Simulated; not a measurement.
**CuB16N16 (charge +1): nudged elastic band (part 3 of 3)**

The same run, continued: CuB16N16 (defect cell, 33 atoms in the cell, total charge +1); DFT PBE+D3(BJ), scalar-relativistic, plane waves, PAW, no spin polarisation; cutoff 420 eV, 2×2×2 k-mesh, Gaussian smearing of 0.02 eV. The structure derives from a Materials Project entry. It belongs to a series of runs on one base structure; here: climbing-image band for the jump of Cu by 1.91 A.

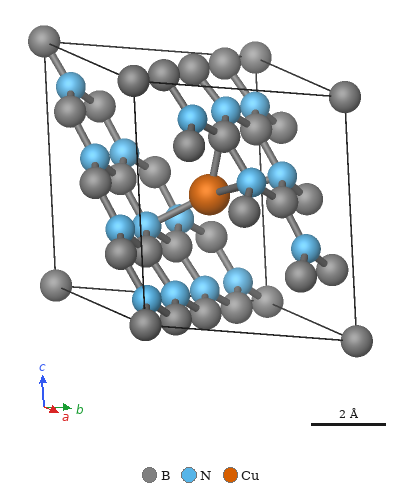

**Figure 1.** The input geometry (ball-and-stick view of the cell of the calculation, seen slightly off an axis).

**Output, continued**
```
  k-point 3: bands = ["-105.0263", "-62.6357", "-62.4001", "-62.2963", "-11.9497", "-11.6342", "-11.2246", "-11.0838", "-10.3216", "-10.1419", "-10.0773", "-9.9222", "-9.6827", "-9.6058", "-9.1222", "-9.1124", "-8.8783", "-8.8546", "-8.4821", "-8.4094", "-2.9700", "-2.8515", "-2.6661", "-2.6227", "-2.5965", "-2.4689", "-2.1337", "-1.9087", "-1.0106", "-0.9955", "-0.8569", "-0.8310", "-0.7394", "-0.7383", "-0.3940", "0.6557", "0.6965", "0.8237", "0.8703", "0.9319", "1.2675", "1.3113", "1.4459", "1.4491", "1.5166", "1.5430", "1.6552", "1.6867", "1.7952", "1.9143", "2.0536", "2.2567", "2.6372", "2.7335", "2.9310", "3.1020", "3.2001", "3.4049", "3.4316", "3.5900", "3.7189", "3.8386", "3.9558", "4.0100", "4.5331", "4.6710", "4.8723", "5.0244", "5.1056", "5.3378", "5.4276", "5.7387", "5.8813", "10.0563", "10.2751", "10.4323", "10.5523", "10.7639", "11.0045", "11.2211", "11.3037", "12.2298", "12.6218", "12.8636", "12.9590", "13.0614", "13.2752", "13.6020", "14.1085", "14.5525", "15.2916", "15.4414", "15.5914", "15.6958", "15.9073", "16.2800", "16.5053", "16.6712", "16.7503", "16.8083", "16.9643", "17.0852", "17.1614", "17.1917", "17.3220", "17.3445"]
this run last wrote the band of iteration 8 to [file]; this run last wrote the band within `neb.f_tol` of iteration 7 to [file]
--- NEB band (7 images, 8 band iterations, 277 SCF iterations) ---
  forward barrier  = 0.169754 eV
  backward barrier = 0.169753 eV
  lagrangian_above_aufbau_ev (what the smearing adds, to first order; not taken off the barriers): saddle image +0.000000 eV, end points +0.000000 and +0.000000 eV
  climbing image's point = of an order that was not read
  energies are F+E_penalty+E_count in eV, relative to image 0
  image     s (Å)  Δ vs image 0  max|band force component| (eV/Å)
      0    0.0000      0.000000                                 —
      1    0.3553      0.032608                          2.879e-2
      2    0.7106      0.115983                          4.140e-2
  *   3    1.0712      0.169754                          2.832e-2
      4    1.4323      0.115894                          4.999e-2
      5    1.7876      0.032489                          3.084e-2
      6    2.1430      0.000000                                 —
  climbing-image geometry (image 3):
  cell:  # Å, volume = 286.7426 Å³
    - [-5.0122276282, 2.8938109704, 3.2948837601]
    - [0.0, -5.7876219408, 3.29488376]
    - [5.0122276282, 2.8938109704, 3.2948837601]
  atoms:
    - { symbol: B, position: [0.24412311379512314, 0.7457770339826716, 0.9935675703815783] }
    - { symbol: B, position: [0.4957916203812964, 0.4918008718647444, 0.9922551343172641] }
    - { symbol: B, position: [0.7508135457426343, 0.24861693922339018, 0.9986138032895958] }
    - { symbol: B, position: [0.9949912515132558, 0.7454853240950798, 0.24374394796693044] }
    - { symbol: B, position: [1.0012215427576847, 1.000119221488554, 0.9997916202740543] }
    - { symbol: B, position: [0.2127755202491432, 0.46606288417945874, 0.21606027081837248] }
    - { symbol: B, position: [0.49579246739879745, 0.24225881896881443, 0.24179837302553805] }
    - { symbol: B, position: [0.7779963475983981, 0.7703664751458693, 0.5203632533390774] }
    - { symbol: B, position: [0.7622543587033753, 1.0111616352153658, 0.2592243527152811] }
    - { symbol: B, position: [0.9949915649897687, 0.49374729815829077, 0.4954825526722557] }
    - { symbol: B, position: [0.24412393127939278, 0.24357155493526605, 0.49577498899805417] }
    - { symbol: B, position: [0.5157516804861283, 0.7645968670079372, 0.7699470614788833] }
    - { symbol: B, position: [0.5157511750886482, 1.0199494880957019, 0.5145932002587474] }
    - { symbol: B, position: [0.7622546426527954, 0.5092280433055781, 0.7611590503934864] }
    - { symbol: B, position: [1.0012216141334203, 0.2497948083185087, 0.7501162573156482] }
    - { symbol: B, position: [0.2574714289452778, 1.007142665294007, 0.7571396525070647] }
    - { symbol: N, position: [0.5941674820420243, 0.09407912979604766, 0.3419813608408132] }
    - { symbol: N, position: [0.8495981175224467, 0.8474126430061669, 0.3459026887832449] }
    - { symbol: N, position: [0.059680654673578915, 0.5621714953535126, 0.31216874708001663] }
    - { symbol: N, position: [0.3415411369083428, 0.0916632512174062, 0.5907309632266533] }
    - { symbol: N, position: [0.31764687584281587, 0.31718343239886987, 0.3166240539184035] }
    - { symbol: N, position: [0.6091766451019899, 0.8581721807751415, 0.6081692942063038] }
    - { symbol: N, position: [0.8495978826793709, 0.5959057710943853, 0.5974095500900718] }
    - { symbol: N, position: [0.08570665897270646, 0.08438676556387431, 0.8343837604450262] }
    - { symbol: N, position: [0.07839633465604401, 0.3272871395980702, 0.57746634154591] }
    - { symbol: N, position: [0.3415396643217559, 0.8407323005736382, 0.8416585051664276] }
    - { symbol: N, position: [0.5941668286211067, 0.5919841609929762, 0.8440756284785219] }
    - { symbol: N, position: [0.8364256594828019, 0.08495179903557215, 0.08469165285438507] }
    - { symbol: N, position: [0.8364252873600106, 0.3346944948089679, 0.8349484152900948] }
    - { symbol: N, position: [0.07839573308331907, 0.8274686840443497, 0.0772834613303085] }
    - { symbol: N, position: [0.31764533272163376, 0.5666254107735892, 0.06717918407624202] }
    - { symbol: N, position: [0.5760405221462706, 0.3238787488992709, 0.0738756703656212] }
    - { symbol: Cu, position: [0.45590185209864487, 0.6444464289389256, 0.39444396805012655] }
```

**The last band as extended XYZ (Å, eV, eV/Å)**
```
33
Lattice="-5.0122 2.8938 3.2949 0.0000 -5.7876 3.2949 5.0122 2.8938 3.2949" Properties=species:S:1:pos:R:3:forces:R:3 image=0 energy=-15313.73049
B     3.7627   -0.7297    6.5854    0.0013  -0.0088  -0.0001
B     2.5103    1.4499    6.5661   -0.0031   0.0016  -0.0020
B     1.2499    3.6210    6.5890   -0.0023   0.0053   0.0005
B    -3.7627   -0.7298    6.5857   -0.0008  -0.0082  -0.0001
B     0.0000   -0.0002    9.8906   -0.0002  -0.0012  -0.0004
B     0.0000   -1.4799    3.1158    0.0004   0.0017   0.0004
B    -1.2788    0.7408    3.1606   -0.0007   0.0007   0.0005
B    -1.2869   -0.7258    6.8051    0.0028  -0.0083  -0.0036
B    -2.5131   -2.8937    6.6202   -0.0032   0.0008   0.0015
B    -2.5103    1.4499    6.5664    0.0022   0.0010  -0.0021
B     1.2788    0.7408    3.1610    0.0003   0.0000   0.0002
B     1.2869   -0.7257    6.8045   -0.0031  -0.0081  -0.0032
B     0.0000   -2.9068    6.6150   -0.0008   0.0063  -0.0027
B     0.0001    1.4695    6.7582    0.0001   0.0024  -0.0018
B    -1.2499    3.6210    6.5892    0.0024   0.0054   0.0006
B     2.5130   -2.8937    6.6200    0.0041   0.0007   0.0015
N    -1.2547    2.1776    3.2528    0.0030   0.0004   0.0003
N    -2.5165   -1.4511    6.6994    0.0011   0.0044   0.0028
N     1.2622   -2.1798    3.1786    0.0016   0.0015  -0.0003
N     1.2547    2.1776    3.2529   -0.0024   0.0005   0.0002
N     0.0000    0.0036    3.1052   -0.0002  -0.0019  -0.0024
N     0.0000   -1.4444    6.7640    0.0000   0.0048   0.0016
N    -1.2587    0.7300    6.7531   -0.0006   0.0017   0.0025
N     3.7599    2.1704    3.2890   -0.0028  -0.0020  -0.0025
N     2.5113   -0.0005    3.2139   -0.0021  -0.0042   0.0008
N     2.5164   -1.4510    6.6987   -0.0008   0.0043   0.0030
N     1.2588    0.7300    6.7529    0.0007   0.0014   0.0026
N    -3.7599    2.1704    3.2890    0.0023  -0.0021  -0.0025
N     0.0000    2.8990    6.6454    0.0000  -0.0028   0.0033
N     0.0000   -4.3424    3.2799   -0.0003   0.0075   0.0009
N    -1.2621   -2.1798    3.1783   -0.0019   0.0013  -0.0003
N    -2.5113   -0.0004    3.2135    0.0023  -0.0047   0.0009
Cu   -0.0013   -0.3444    5.0219    0.0008  -0.0012   0.0002
33
Lattice="-5.0122 2.8938 3.2949 0.0000 -5.7876 3.2949 5.0122 2.8938 3.2949" Properties=species:S:1:pos:R:3:forces:R:3 image=3 energy=-15313.56073
B     3.7564   -0.7346    6.5353    0.0012   0.0033   0.0011
B     2.4884    1.4598    6.5234   -0.0033  -0.0063  -0.0145
B     1.2420    3.6236    6.5833    0.0000   0.0000   0.0065
B    -3.7654   -0.7299    6.5378    0.0023  -0.0015  -0.0004
B    -0.0072    0.0022    9.8884   -0.0010   0.0022   0.0043
B     0.0165   -1.4564    2.9486   -0.0161   0.0093   0.0064
B    -1.2731    0.7323    3.2285    0.0039   0.0060  -0.0145
B    -1.2913   -0.7014    6.8162    0.0033  -0.0019   0.0072
B    -2.5213   -2.8963    6.6973    0.0042   0.0004  -0.0021
B    -2.5037    1.4555    6.5378    0.0025  -0.0013  -0.0004
B     1.2613    0.7314    3.2404   -0.0023  -0.0027   0.0012
B     1.2741   -0.7046    6.7555    0.0041   0.0050   0.0033
B    -0.0058   -2.9215    6.7555   -0.0022  -0.0061   0.0035
B    -0.0055    1.4613    6.6973    0.0017  -0.0039  -0.0022
B    -1.2586    3.6223    6.5935   -0.0024  -0.0002   0.0043
B     2.5045   -2.8929    6.6614   -0.0012   0.0007   0.0030
N    -1.2640    2.1645    3.3945   -0.0009   0.0007   0.0062
N    -2.5246   -1.4450    6.7312   -0.0063   0.0000  -0.0012
N     1.2655   -2.1776    3.0775   -0.0034   0.0019   0.0143
N     1.2490    2.1673    3.3737    0.0001   0.0016   0.0023
N    -0.0051   -0.0003    3.1349    0.0051  -0.0056  -0.0079
N    -0.0050   -1.4440    6.8386    0.0035  -0.0021   0.0092
N    -1.2640    0.7385    6.7312   -0.0031   0.0055  -0.0012
N     3.7525    2.1742    3.3096    0.0006  -0.0003  -0.0065
N     2.5015    0.0037    3.2394    0.0018   0.0021  -0.0004
N     2.5067   -1.4419    6.6686   -0.0013  -0.0009   0.0025
N     1.2526    0.7358    6.6894   -0.0010   0.0005   0.0063
N    -3.7679    2.1739    3.3149   -0.0013  -0.0018  -0.0037
N    -0.0074    2.8996    6.6098    0.0009   0.0021  -0.0036
N    -0.0056   -4.3386    3.2394   -0.0009  -0.0026  -0.0004
N    -1.2554   -2.1658    3.1349    0.0074  -0.0016  -0.0078
N    -2.5170    0.0062    3.2085   -0.0020   0.0012   0.0136
Cu   -0.3080   -1.2691    4.9252    0.0061  -0.0035  -0.0283
33
Lattice="-5.0122 2.8938 3.2949 0.0000 -5.7876 3.2949 5.0122 2.8938 3.2949" Properties=species:S:1:pos:R:3:forces:R:3 image=6 energy=-15313.73049
B     3.7570   -0.7544    6.4555   -0.0002  -0.0010   0.0005
B     2.4783    1.4606    6.4559   -0.0002   0.0003   0.0002
B     1.2483    3.6181    6.5892   -0.0059  -0.0006   0.0006
B    -3.7639   -0.7213    6.5661    0.0002  -0.0035  -0.0020
B    -0.0016   -0.0046    9.8839   -0.0034  -0.0047   0.0005
B     0.0286   -1.4304    3.1158   -0.0017  -0.0005   0.0004
B    -1.2536    0.7183    3.2716   -0.0020   0.0014  -0.0021
B    -1.2680   -0.6931    6.8045    0.0085   0.0013  -0.0032
B    -2.5257   -2.9051    6.7582   -0.0022  -0.0012  -0.0018
B    -2.5024    1.4531    6.5854    0.0070   0.0055  -0.0001
B     1.2603    0.7235    3.2908    0.0075   0.0034  -0.0001
B     1.2643   -0.7170    6.6150   -0.0050  -0.0039  -0.0027
B     0.0189   -2.9219    6.8051    0.0058   0.0066  -0.0036
B    -0.0036    1.4528    6.6200   -0.0027   0.0031   0.0015
B    -1.2529    3.6174    6.5957    0.0011   0.0005  -0.0004
B     2.5095   -2.8999    6.6202    0.0009  -0.0032   0.0015
N    -1.2559    2.1622    3.4582   -0.0012  -0.0013   0.0025
N    -2.5147   -1.4453    6.7529   -0.0015  -0.0001   0.0026
N     1.2657   -2.1735    3.1783   -0.0002  -0.0022  -0.0003
N     1.2618    2.1634    3.4045   -0.0043  -0.0013   0.0028
N     0.0036    0.0126    3.1786   -0.0021   0.0007  -0.0003
N    -0.0022   -1.4482    6.7640   -0.0041  -0.0023   0.0016
N    -1.2547    0.7345    6.6987   -0.0033  -0.0028   0.0030
N     3.7595    2.1697    3.2890    0.0007   0.0031  -0.0025
N     2.5075    0.0008    3.2799   -0.0063  -0.0040   0.0009
N     2.5006   -1.4520    6.5477   -0.0018   0.0024   0.0003
N     1.2459    0.7213    6.5478    0.0007  -0.0023   0.0001
N    -3.7637    2.1678    3.3505    0.0025   0.0014   0.0033
N    -0.0004    2.8945    6.5838    0.0031  -0.0014  -0.0025
N     0.0030   -4.3450    3.2135    0.0030   0.0044   0.0009
N    -1.2561   -2.1721    3.1052    0.0018   0.0008  -0.0024
N    -2.5083    0.0048    3.2139    0.0047   0.0003   0.0008
Cu   -0.9541   -1.9993    5.0219    0.0007   0.0013   0.0002
```

A run of the PBE+D3(BJ) path search behind this (33 atoms in its input) took 1.8 min of wall time on 4 threads of AMD EPYC 9R14 (Zen 4), with a peak memory of 1.6 GiB. Command: `dft run input.yaml --threads 4 --pin off --max-ram 8192MiB --backend cpu --events-out ev --progress --plain --runs-dir out`. The host was shared, so the time is rough. The program was a development build.
